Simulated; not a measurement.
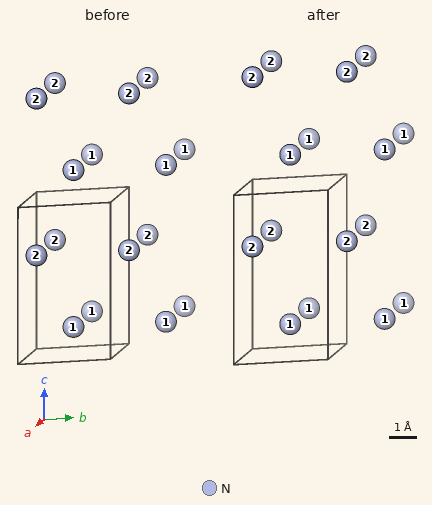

Left: a symmetric starting cell of N. Right: the same structure after one change, at the same scale. The picture is a ball-and-stick view of the cell of the calculation, repeated 2 × 2 × 2 with one cell outlined, seen slightly off an axis.

Computed with DFT PBE, scalar-relativistic, plane waves, PAW. (plane-wave cutoff 420 eV; k-point mesh 15 × 15 × 8; occupations gaussian; smearing width 0.1 eV; no spin polarisation)

Question: Which change leads from the left to the right?

Answer: The cell is strained by +8.0 % along c and +2.0 % across it (volume +12.4 %), the atoms keeping their fractional coordinates. No relaxation follows. The starting cell wasn't computed here and needn't be at equilibrium, so the pressure needn't be due to the change alone.

Question: What does the change do?

Answer: The pressure is −5.5 GPa (not all of it need come from the change, since the unchanged cell can be under pressure at this level too). The principal stresses (compression positive) are −4.8 GPa along c and −5.9 GPa across it. All forces vanish by symmetry. The space group stays P6_3/mmc (No. 194).

Timing: the PBE single point behind this (2 atoms in its input) took 7.5 s (wall time) on one thread (processor not recorded). The program was a development build.
